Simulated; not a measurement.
# Nb$_{6}$N$_{7}$: geometry relaxation (part 1 of 3)

- system: Nb$_{6}$N$_{7}$ (slab, 26 atoms in the cell)
- method: DFT PBE+D3(BJ), scalar-relativistic, plane waves, PAW, no spin polarisation

The structure derives from an entry of the Crystallography Open Database. The input holds or restrains some coordinates. It belongs to a series of runs on one base structure; here: 1 N2 a cell, upright, over a bridge Nb-Nb site. Figures and captions count atoms from 1; the log counts them from 0 in places.

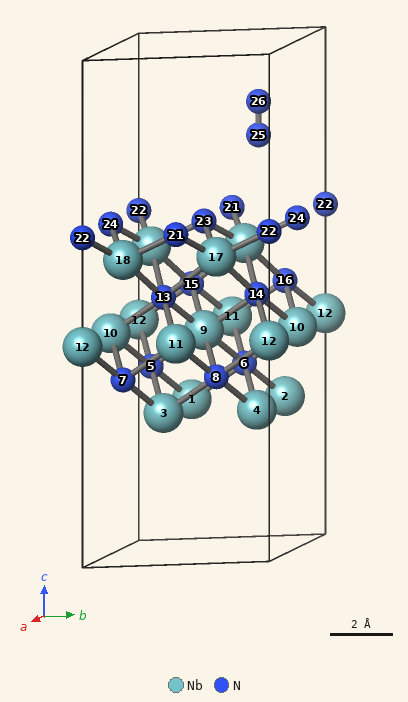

Figure 1. The input geometry (ball-and-stick view of the cell of the calculation, with the vacuum cut short, seen slightly off an axis; atoms are numbered from 1 in the order of the input). An atom can appear more than once, as a periodic image.

## The input
```yaml
crystal:
  lattice:
    - [6.2011598397, 0.0, 0.0]
    - [-3.1005799199, 5.3703619541, 0.0]
    - [0.0, 0.0, 25.4290322587]
  atoms:
    - { symbol: Nb, position: [0.1666666667, 0.3333333333, 0.3146010402] }
    - { symbol: Nb, position: [0.1666666667, 0.8333333333, 0.3146010402] }
    - { symbol: Nb, position: [0.6666666667, 0.3333333333, 0.3146010402] }
    - { symbol: Nb, position: [0.6666666667, 0.8333333333, 0.3146010402] }
    - { symbol: "N", position: [0.3333333333, 0.1666666667, 0.3643790435] }
    - { symbol: "N", position: [0.3333333333, 0.6666666667, 0.3643790435] }
    - { symbol: "N", position: [0.8333333333, 0.1666666667, 0.3643790435] }
    - { symbol: "N", position: [0.8333333333, 0.6666666667, 0.3643790435] }
    - { symbol: Nb, position: [0.5, 0.5, 0.4141570468] }
    - { symbol: Nb, position: [0.5, 0.0, 0.4141570468] }
    - { symbol: Nb, position: [0.0, 0.5, 0.4141570468] }
    - { symbol: Nb, position: [0.0, 0.0, 0.4141570468] }
    - { symbol: "N", position: [0.6666666667, 0.3333333333, 0.4635223465] }
    - { symbol: "N", position: [0.6666666667, 0.8333333333, 0.4635223465] }
    - { symbol: "N", position: [0.1666666667, 0.3333333333, 0.4635223465] }
    - { symbol: "N", position: [0.1666666667, 0.8333333333, 0.4635223465] }
    - { symbol: Nb, position: [0.8333333333, 0.6666666667, 0.5189970199] }
    - { symbol: Nb, position: [0.8333333333, 0.1666666667, 0.5189970199] }
    - { symbol: Nb, position: [0.3333333333, 0.6666666667, 0.5189970199] }
    - { symbol: Nb, position: [0.3333333333, 0.1666666667, 0.5189970199] }
    - { symbol: "N", position: [0.0, 0.5, 0.5547036376] }
    - { symbol: "N", position: [0.0, 0.0, 0.5547036376] }
    - { symbol: "N", position: [0.5, 0.5, 0.5547036376] }
    - { symbol: "N", position: [0.5, 0.0, 0.5547036376] }
    - { symbol: "N", position: [0.0833333333, 0.6666666667, 0.649477201] }
    - { symbol: "N", position: [0.0833333333, 0.6666666667, 0.692734844] }
basis:
  ecutwfc: 420
kpoints:
  mp_grid: { grid: [4, 4, 1] }
hamiltonian:
  xc: pbe
  dispersion: d3bj
scf:
  occupations: { method: gaussian, width: 0.1 }
output:
  forces: true
  eigenvalues: true
  write_density: true
  write_potential: true
  elf: true
  volumetric_format: npy
relax:
  adjacent_minimum: "off"
  f_tol: 0.04
  max_steps: 100
  constraints: [{ sites: [0, 1, 2, 3, 4, 5, 6, 7, 8, 9, 10, 11] }]
efield:
  axis: 3
  dipole_correction: true
  ramp_width: 0.04
```

Run on 4 threads of AMD EPYC (Zen 5), 16 GiB of memory available, shared host.

Launched with:
```bash
dft run input.yaml --threads 4 --pin off --max-ram 12288MiB --backend cpu --events-out ev --progress --plain --runs-dir out
```

## Output
```
Engine: dft, x86_64-unknown-linux-gnu
Pseudopotentials: kind: paw
Pseudopotential: Nb, paw, valence charge 13, recommended cutoff 420 eV (normal), Nb.paw
Pseudopotential: N, paw, valence charge 5, recommended cutoff 420 eV (normal), N.paw
Functional definition: PBE
  parameter kappa = 0.804
  parameter beta = 0.06672455060314922
  exchange = pbe_x(kappa = kappa, mu = beta*pi^2/3)
  correlation = pbe_c(beta = beta)
Crystal: 26 atoms, lattice volume = 846.850 Å³
Basis set: ecut = 420 eV, 16603 PW (Γ), exchange–correlation on 90×90×360 points (8 copies of the dense FFT grid, shifted against one another)
Bands: 139, of which v1, the nominal top of the filled ones, is band 113 counted from 1 (112 counted from 0)
Symmetry: 2 space group operations
Space group: Cm (ITA 8), of the structure as read, at distance tolerance 9.5e-5 Å
k-points: 7 of 16 (time reversal used)
Non-local potential: Nb, projectors of the file, l = 0: 3, l = 1: 2, l = 2: 2, l = 3: 1
Non-local potential: N, projectors of the file, l = 0: 2, l = 1: 2, l = 2: 1
PAW form: soft (Blöchl's): semilocal exchange-correlation on the pseudo side does not see the compensation charge
PAW one-centre angular grid: Nb, 590 points (default); XC on 64 Gauss nodes
PAW one-centre angular grid: N, 110 points (default); XC on 64 Gauss nodes
Initial density: superposition of atomic densities (neutral atoms: chi_scale 0, normalization atom), corrected by the library's trained network
Initial wavefunctions: pseudopotential atomic-orbital guess
Functional: x = pbe(κ = 0.804, μ = 0.2195149727645171), c = pbe(β = 0.06672455060314922)
SCF iter   1: F=—  HF=-60025.418419 eV  |F-HF|=—  |Δ(HF+E_count)|=         —  Δρ=7.10e-3  dr2=6.14e0  ethr=1.77e-3  p=-0.159 e·Å  D=-3.39e-2 V/Å  ΔV_dip=0.86 eV  dr2_dipole=1.54e0  V_vac-E_F(+/−)=5.70/4.84 eV  ⟨swp⟩=7.9  Hψ=5097  notcnv=0
efield: sawtooth ramp at fractional position 0.9837 (placed from the atoms, in the widest stretch of the axis that holds none; the zero of the levels goes with the place), width 0.0400; the density the first Hamiltonian is built on has a dipole p = -0.159 e·Å; the dipole correction subtracts the counter field D = -3.39e-2 V/Å, which shifts the + side's vacuum level by +0.86 eV against the − side's; the planar-averaged density in the ramp window peaks in size at 5.7e-5 e/Å³
preconditioner: auto → LDOS  [metal: Δε(μ)=0.006 eV  Ē_g=8.158 eV  σ=0.100 eV  W_gap=0.03  n_scr=148 (ndim 8)  ℏωp=14.5 eV  f_vac=0.589  D(μ)=23.46/eV (n_scr^D=150)  β→1.0]
SCF iter   2: F=—  HF=-60025.296479 eV  |F-HF|=—  |Δ(HF+E_count)|=   1.22e-1  Δρ=4.23e-3  dr2=8.54e-1  ethr=1.77e-3  p=-0.183 e·Å  D=-3.92e-2 V/Å  ΔV_dip=1.00 eV  dr2_dipole=2.46e-1  V_vac-E_F(+/−)=5.83/4.84 eV  ⟨swp⟩=2.0  Hψ=1136  notcnv=0  defer=1
SCF iter   3: F=—  HF=-60025.374249 eV  |F-HF|=—  |Δ(HF+E_count)|=   7.78e-2  Δρ=7.87e-3  dr2=9.08e-1  ethr=3.78e-4  p=-0.098 e·Å  D=-2.09e-2 V/Å  ΔV_dip=0.53 eV  dr2_dipole=3.25e-2  V_vac-E_F(+/−)=5.37/4.84 eV  ⟨swp⟩=3.0  Hψ=1248  notcnv=0  defer=21
SCF iter   4: F=—  HF=-60025.253591 eV  |F-HF|=—  |Δ(HF+E_count)|=   1.21e-1  Δρ=9.83e-4  dr2=5.25e-2  ethr=3.78e-4  p=-0.152 e·Å  D=-3.24e-2 V/Å  ΔV_dip=0.82 eV  dr2_dipole=1.30e-2  V_vac-E_F(+/−)=5.66/4.84 eV  ⟨swp⟩=3.0  Hψ=1206  notcnv=0  defer=21
SCF iter   5: F=—  HF=-60025.252686 eV  |F-HF|=—  |Δ(HF+E_count)|=   9.05e-4  Δρ=3.87e-4  dr2=2.71e-3  ethr=2.32e-5  p=-0.156 e·Å  D=-3.33e-2 V/Å  ΔV_dip=0.85 eV  dr2_dipole=3.84e-4  V_vac-E_F(+/−)=5.67/4.82 eV  ⟨swp⟩=2.0  Hψ=1325  notcnv=0  defer=29
SCF iter   6: F=—  HF=-60025.253123 eV  |F-HF|=—  |Δ(HF+E_count)|=   4.37e-4  Δρ=1.18e-4  dr2=6.72e-4  ethr=1.20e-6  p=-0.155 e·Å  D=-3.30e-2 V/Å  ΔV_dip=0.84 eV  dr2_dipole=1.88e-4  V_vac-E_F(+/−)=5.66/4.81 eV  ⟨swp⟩=2.6  Hψ=1301  notcnv=0  defer=29
SCF iter   7: F=—  HF=-60025.253161 eV  |F-HF|=—  |Δ(HF+E_count)|=   3.80e-5  Δρ=3.82e-5  dr2=6.31e-5  ethr=2.98e-7  p=-0.154 e·Å  D=-3.30e-2 V/Å  ΔV_dip=0.84 eV  dr2_dipole=9.75e-6  V_vac-E_F(+/−)=5.65/4.81 eV  ⟨swp⟩=2.0  Hψ=1218  notcnv=0  defer=29
SCF iter   8: F=-60025.253164 eV  HF=-60025.253170 eV  |F-HF|=6.02e-6  |Δ(HF+E_count)|=   9.07e-6  Δρ=1.47e-5  dr2=7.66e-6  ethr=1.77e-8  p=-0.154 e·Å  D=-3.30e-2 V/Å  ΔV_dip=0.84 eV  dr2_dipole=1.40e-6  V_vac-E_F(+/−)=5.65/4.81 eV  ⟨swp⟩=23.6  Hψ=10861  notcnv=0
SCF 1 converged in 8 iterations: F = -60025.253164 eV  dr2 = 7.66e-6
  greatest PAW one-centre occupation: 0.998 electrons in one spin orbital (limit 2), on the Nb atom at site 19 (counted from 0), in its partial waves of l = 0
relax step   1: F+E_penalty+E_count = -60025.25316418 eV  Δ(F+E_penalty+E_count) = +0.000e0 eV  max|allowed force component| = 5.070e-1 eV/Å  Δτ_max = 0.0000 Å  (8 SCF iters, dr2 threshold 4.00e-5 eV, accepted)
Initial density: handed on by an earlier stage of this run
Initial wavefunctions: those handed on with the density
iter 1 solved again at ethr=1.90e-4 eV; its pass at ethr=3.10e-3 eV (dr2=4.30e-1 eV) is discarded
SCF iter   1: F=—  HF=-60025.403037 eV  |F-HF|=—  |Δ(HF+E_count)|=         —  Δρ=1.38e-2  dr2=4.37e-1  ethr=1.90e-4  p=-0.154 e·Å  D=-3.30e-2 V/Å  ΔV_dip=0.84 eV  dr2_dipole=9.72e-3  V_vac-E_F(+/−)=5.66/4.82 eV  ⟨swp⟩=1.9  Hψ=3569  notcnv=0  defer=40
efield: sawtooth ramp at fractional position 0.9837 (handed on by an earlier solve), width 0.0400; the density the first Hamiltonian is built on has a dipole p = -0.154 e·Å; the dipole correction subtracts the counter field D = -3.30e-2 V/Å, which shifts the + side's vacuum level by +0.84 eV against the − side's; the planar-averaged density in the ramp window peaks in size at 4.9e-7 e/Å³
preconditioner: auto → LDOS  [metal: Δε(μ)=0.006 eV  Ē_g=8.227 eV  σ=0.100 eV  W_gap=0.03  n_scr=148 (ndim 8)  ℏωp=14.5 eV  f_vac=0.589  D(μ)=21.13/eV (n_scr^D=136)  β→1.0]
SCF iter   2: F=—  HF=-60025.516352 eV  |F-HF|=—  |Δ(HF+E_count)|=   1.13e-1  Δρ=9.77e-3  dr2=8.65e-1  ethr=1.90e-4  p=-0.222 e·Å  D=-4.75e-2 V/Å  ΔV_dip=1.21 eV  dr2_dipole=8.67e-3  V_vac-E_F(+/−)=6.01/4.80 eV  ⟨swp⟩=3.9  Hψ=1680  notcnv=0  defer=40
SCF iter   3: F=—  HF=-60025.434662 eV  |F-HF|=—  |Δ(HF+E_count)|=   8.17e-2  Δρ=7.11e-3  dr2=4.90e-1  ethr=1.90e-4  p=-0.116 e·Å  D=-2.47e-2 V/Å  ΔV_dip=0.63 eV  dr2_dipole=8.12e-3  V_vac-E_F(+/−)=5.44/4.81 eV  ⟨swp⟩=4.0  Hψ=1536  notcnv=0  defer=40
SCF iter   4: F=—  HF=-60025.356229 eV  |F-HF|=—  |Δ(HF+E_count)|=   7.84e-2  Δρ=2.82e-3  dr2=7.63e-2  ethr=1.90e-4  p=-0.142 e·Å  D=-3.04e-2 V/Å  ΔV_dip=0.77 eV  dr2_dipole=1.68e-3  V_vac-E_F(+/−)=5.58/4.81 eV  ⟨swp⟩=2.0  Hψ=1434  notcnv=0  defer=43
SCF iter   5: F=—  HF=-60025.342648 eV  |F-HF|=—  |Δ(HF+E_count)|=   1.36e-2  Δρ=6.08e-4  dr2=3.60e-3  ethr=3.38e-5  p=-0.157 e·Å  D=-3.36e-2 V/Å  ΔV_dip=0.86 eV  dr2_dipole=1.64e-4  V_vac-E_F(+/−)=5.66/4.81 eV  ⟨swp⟩=3.0  Hψ=1182  notcnv=0  defer=43
SCF iter   6: F=—  HF=-60025.342224 eV  |F-HF|=—  |Δ(HF+E_count)|=   4.24e-4  Δρ=6.91e-5  dr2=7.90e-5  ethr=1.59e-6  p=-0.161 e·Å  D=-3.43e-2 V/Å  ΔV_dip=0.87 eV  dr2_dipole=1.43e-5  V_vac-E_F(+/−)=5.68/4.81 eV  ⟨swp⟩=3.0  Hψ=1314  notcnv=0  defer=43
SCF iter   7: F=-60025.342216 eV  HF=-60025.342219 eV  |F-HF|=2.48e-6  |Δ(HF+E_count)|=   5.08e-6  Δρ=1.24e-5  dr2=2.69e-6  ethr=7.11e-9  p=-0.161 e·Å  D=-3.43e-2 V/Å  ΔV_dip=0.87 eV  dr2_dipole=6.68e-7  V_vac-E_F(+/−)=5.68/4.81 eV  ⟨swp⟩=23.9  Hψ=11714  notcnv=0
SCF 2 converged in 7 iterations: F = -60025.342216 eV  dr2 = 2.69e-6
  greatest PAW one-centre occupation: 0.998 electrons in one spin orbital (limit 2), on the Nb atom at site 17 (counted from 0), in its partial waves of l = 0
relax step   2: F+E_penalty+E_count = -60025.34221608 eV  Δ(F+E_penalty+E_count) = -8.905e-2 eV  max|allowed force component| = 1.565e0 eV/Å  Δτ_max = 0.1950 Å  (7 SCF iters, dr2 threshold 1.61e-5 eV, accepted)
[... from here on the SCF iterations and repeated set-up lines of each step are left out, up to the last step ...]
SCF 3 converged in 6 iterations: F = -60025.381579 eV  dr2 = 1.48e-5
relax step   3: F+E_penalty+E_count = -60025.38157884 eV  Δ(F+E_penalty+E_count) = -3.936e-2 eV  max|allowed force component| = 2.919e-1 eV/Å  Δτ_max = 0.2000 Å  (6 SCF iters, dr2 threshold 1.00e-4 eV, accepted)
SCF 4 converged in 7 iterations: F = -60025.398868 eV  dr2 = 1.26e-6
relax step   4: F+E_penalty+E_count = -60025.39886799 eV  Δ(F+E_penalty+E_count) = -1.729e-2 eV  max|allowed force component| = 2.369e-1 eV/Å  Δτ_max = 0.2000 Å  (7 SCF iters, dr2 threshold 5.33e-6 eV, accepted)
SCF 5 converged in 8 iterations: F = -60025.414764 eV  dr2 = 1.38e-7
relax step   5: F+E_penalty+E_count = -60025.41476373 eV  Δ(F+E_penalty+E_count) = -1.590e-2 eV  max|allowed force component| = 4.448e-1 eV/Å  Δτ_max = 0.2000 Å  (8 SCF iters, dr2 threshold 3.51e-6 eV, accepted)
SCF 6 converged in 7 iterations: F = -60025.429859 eV  dr2 = 5.91e-6
relax step   6: F+E_penalty+E_count = -60025.42985856 eV  Δ(F+E_penalty+E_count) = -1.509e-2 eV  max|allowed force component| = 2.040e0 eV/Å  Δτ_max = 0.1969 Å  (7 SCF iters, dr2 threshold 1.00e-4 eV, accepted)
SCF 7 converged in 7 iterations: F = -60025.568212 eV  dr2 = 1.09e-5
relax step   7: F+E_penalty+E_count = -60025.56821155 eV  Δ(F+E_penalty+E_count) = -1.384e-1 eV  max|allowed force component| = 1.421e0 eV/Å  Δτ_max = 0.1194 Å  (7 SCF iters, dr2 threshold 1.00e-4 eV, accepted)
SCF 8 converged in 7 iterations: F = -60025.639078 eV  dr2 = 7.30e-6
relax step   8: F+E_penalty+E_count = -60025.63907761 eV  Δ(F+E_penalty+E_count) = -7.087e-2 eV  max|allowed force component| = 9.841e-1 eV/Å  Δτ_max = 0.2000 Å  (7 SCF iters, dr2 threshold 1.00e-4 eV, accepted)
SCF 9 converged in 7 iterations: F = -60025.639670 eV  dr2 = 1.59e-5
relax step   9: F+E_penalty+E_count = -60025.63966990 eV  Δ(F+E_penalty+E_count) = -5.923e-4 eV  max|allowed force component| = 1.948e0 eV/Å  Δτ_max = 0.1928 Å  (7 SCF iters, dr2 threshold 1.00e-4 eV, accepted)
SCF 10 converged in 6 iterations: F = -60025.677926 eV  dr2 = 1.41e-5
relax step  10: F+E_penalty+E_count = -60025.67792581 eV  Δ(F+E_penalty+E_count) = -3.826e-2 eV  max|allowed force component| = 3.008e-1 eV/Å  Δτ_max = 0.2000 Å  (6 SCF iters, dr2 threshold 1.00e-4 eV, accepted)
SCF 11 converged in 7 iterations: F = -60025.689173 eV  dr2 = 2.81e-6
relax step  11: F+E_penalty+E_count = -60025.68917261 eV  Δ(F+E_penalty+E_count) = -1.125e-2 eV  max|allowed force component| = 8.942e-2 eV/Å  Δτ_max = 0.1052 Å  (7 SCF iters, dr2 threshold 5.66e-6 eV, accepted)
SCF 12 converged in 9 iterations: F = -60025.693215 eV  dr2 = 1.18e-8
relax step  12: F+E_penalty+E_count = -60025.69321535 eV  Δ(F+E_penalty+E_count) = -4.043e-3 eV  max|allowed force component| = 1.664e-1 eV/Å  Δτ_max = 0.1516 Å  (9 SCF iters, accepted)
SCF 13 converged in 6 iterations: F = -60025.694970 eV  dr2 = 5.29e-7
relax step  13: F+E_penalty+E_count = -60025.69496967 eV  Δ(F+E_penalty+E_count) = -1.754e-3 eV  max|allowed force component| = 3.235e-1 eV/Å  Δτ_max = 0.0758 Å  (6 SCF iters, dr2 threshold 2.45e-6 eV, accepted)
SCF 14 converged in 5 iterations: F = -60025.695538 eV  dr2 = 2.22e-5
relax step  14: F+E_penalty+E_count = -60025.69553833 eV  Δ(F+E_penalty+E_count) = -5.687e-4 eV  max|allowed force component| = 1.129e-2 eV/Å  Δτ_max = 0.0224 Å  (5 SCF iters, dr2 threshold 1.00e-4 eV, accepted)
iter 1 solved again at ethr=9.80e-9 eV; its pass at ethr=3.10e-3 eV (dr2=2.21e-5 eV) is discarded
SCF iter   1: F=—  HF=-60025.695627 eV  |F-HF|=—  |Δ(HF+E_count)|=         —  Δρ=4.97e-5  dr2=2.21e-5  ethr=9.80e-9  p=-0.154 e·Å  D=-3.30e-2 V/Å  ΔV_dip=0.84 eV  dr2_dipole=2.54e-7  V_vac-E_F(+/−)=5.70/4.86 eV  ⟨swp⟩=1.0  Hψ=2296  notcnv=0
efield: sawtooth ramp at fractional position 0.9837 (handed on by an earlier solve), width 0.0400; the density the first Hamiltonian is built on has a dipole p = -0.154 e·Å; the dipole correction subtracts the counter field D = -3.30e-2 V/Å, which shifts the + side's vacuum level by +0.84 eV against the − side's; the planar-averaged density in the ramp window peaks in size at 4.9e-7 e/Å³
preconditioner: auto → LDOS  [metal: Δε(μ)=0.030 eV  Ē_g=8.227 eV  σ=0.100 eV  W_gap=0.17  n_scr=148 (ndim 8)  ℏωp=14.5 eV  f_vac=0.587  D(μ)=14.12/eV (n_scr^D=80)  β→1.0]
SCF iter   2: F=—  HF=-60025.695601 eV  |F-HF|=—  |Δ(HF+E_count)|=   2.61e-5  Δρ=1.60e-4  dr2=2.36e-4  ethr=9.80e-9  p=-0.154 e·Å  D=-3.30e-2 V/Å  ΔV_dip=0.84 eV  dr2_dipole=2.07e-9  V_vac-E_F(+/−)=5.70/4.86 eV  ⟨swp⟩=4.0  Hψ=1716  notcnv=0
SCF iter   3: F=—  HF=-60025.695554 eV  |F-HF|=—  |Δ(HF+E_count)|=   4.67e-5  Δρ=6.07e-6  dr2=3.77e-7  ethr=9.80e-9  p=-0.154 e·Å  D=-3.30e-2 V/Å  ΔV_dip=0.84 eV  dr2_dipole=1.13e-8  V_vac-E_F(+/−)=5.70/4.86 eV  ⟨swp⟩=3.9  Hψ=1558  notcnv=0
SCF iter   4: F=—  HF=-60025.695554 eV  |F-HF|=—  |Δ(HF+E_count)|=   8.89e-9  Δρ=2.71e-6  dr2=1.05e-7  ethr=4.42e-11  p=-0.154 e·Å  D=-3.30e-2 V/Å  ΔV_dip=0.84 eV  dr2_dipole=5.75e-9  V_vac-E_F(+/−)=5.70/4.86 eV  ⟨swp⟩=13.1  Hψ=8113  notcnv=0
SCF iter   5: F=-60025.695554 eV  HF=-60025.695554 eV  |F-HF|=0.00e0  |Δ(HF+E_count)|=   2.27e-8  Δρ=7.33e-7  dr2=8.74e-9  ethr=4.42e-11  p=-0.154 e·Å  D=-3.30e-2 V/Å  ΔV_dip=0.84 eV  dr2_dipole=4.22e-10  V_vac-E_F(+/−)=5.70/4.86 eV  ⟨swp⟩=10.0  Hψ=6854  notcnv=0
SCF 15 converged in 5 iterations: F = -60025.695554 eV  dr2 = 8.74e-9
relax step  15: F+E_penalty+E_count = -60025.69555399 eV  Δ(F+E_penalty+E_count) = -1.566e-5 eV  max|allowed force component| = 1.021e-2 eV/Å  Δτ_max = 0.0000 Å  (5 SCF iters, accepted)
```

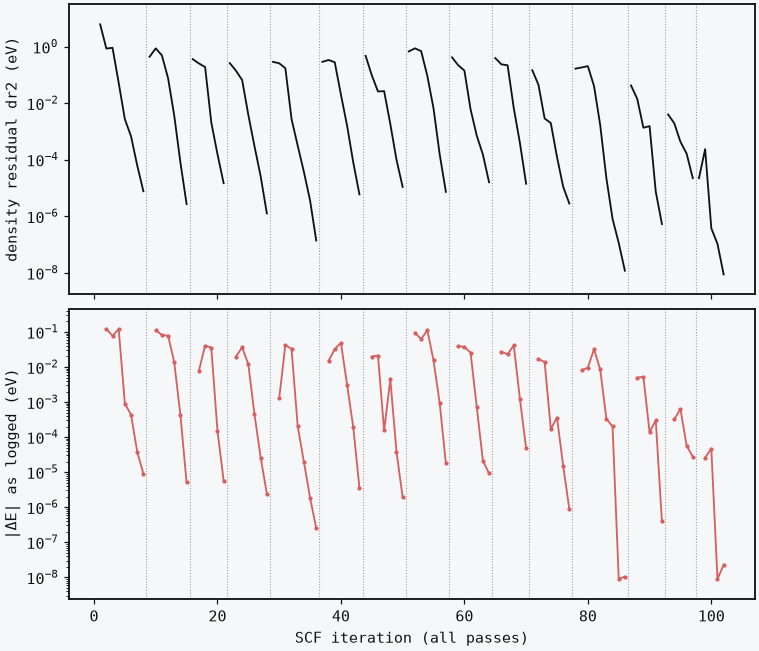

Figure 2. Convergence of the self-consistent field: density residual dr2 and size of the energy change against the SCF iteration. The dotted lines part the SCF passes of the relaxation: geometry steps, rejected trials and re-solves on a re-selected basis. The 15 passes take 5 to 9 iterations each, 102 in all.

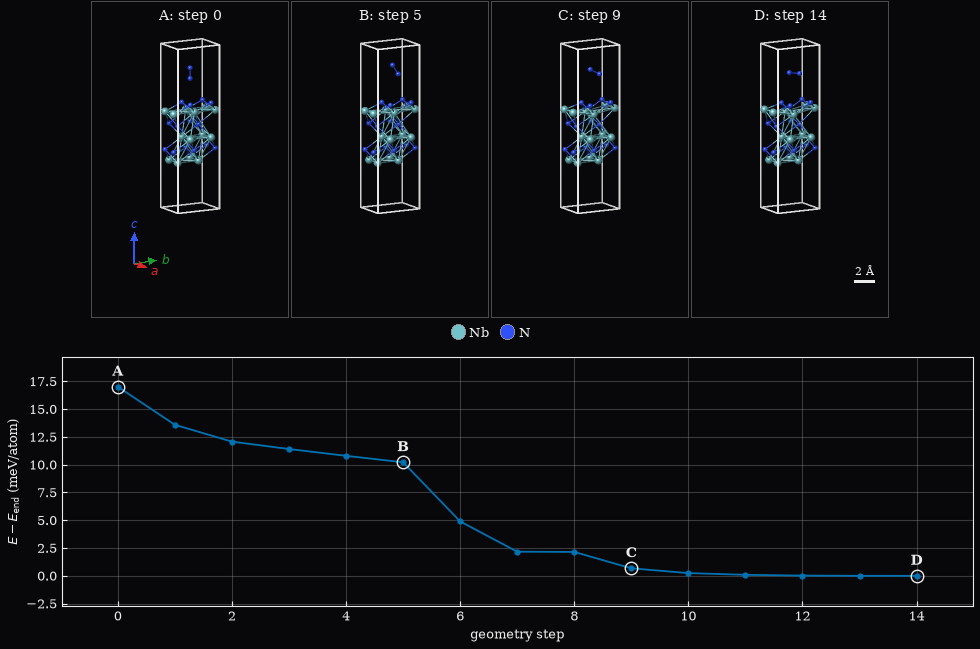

Figure 3. Frames of the restrained relaxation (ball-and-stick view of the cell of the calculation, with the vacuum cut short (origin shifted), seen slightly off an axis) above the curves, on which the letters mark them (the first geometry is step 0 here and step 1 in the log).

Cost: the PBE+D3(BJ) relaxation behind this (26 atoms in its input) took 1.9 min of wall time on 4 threads of AMD EPYC 9R45 (Zen 5). The machine was shared, and the program was a development build.
